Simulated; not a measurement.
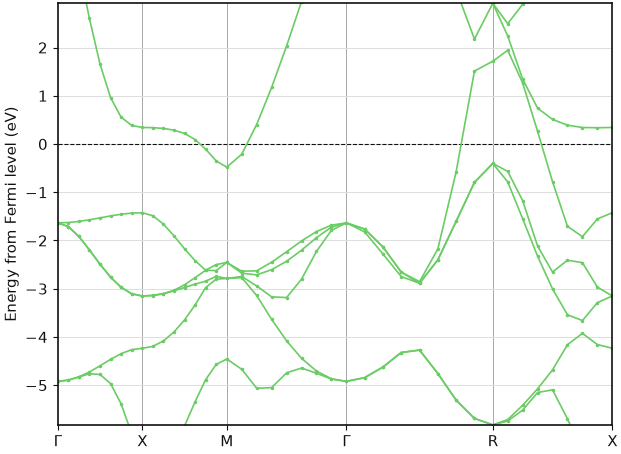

Band structure. Energies are counted from the Fermi level.

> What lattice type does the k path imply?

A simple cubic lattice: the path Γ–X–M–Γ–R–X runs through the special points of its Brillouin zone.

The material is CsCl-type RhAl, space group Pm-3m, 2 atoms in the cell; cubic a = 2.977 Å.

Level of theory: LDA, all-electron LAPW, no spin polarisation, no spin-orbit coupling, 9×9×9 k mesh, Fermi-Dirac smearing of 0.05 eV.

> Does this material conduct, going by its bands?

A metal: 2 bands cross the Fermi level along this path.

> On which lines of the path do bands cross the Fermi level?

Bands cross the Fermi level on X–M, M–Γ, Γ–R and R–X, and not on Γ–X.

The cell is at −6 GPa in this functional. The cell comes from a database of computed structures, and whether it is the stable form of this composition wasn't checked. Bands are joined in order of energy, so crossings between the computed points show as kinks or gaps.

Cost: the LDA band structure behind this (2 atoms in its input) took 7.7 s of wall time on one thread of Intel Xeon at 2.7 GHz, with a peak memory of 0.31 GiB. The host was shared, so the time is rough. The program was a development build.
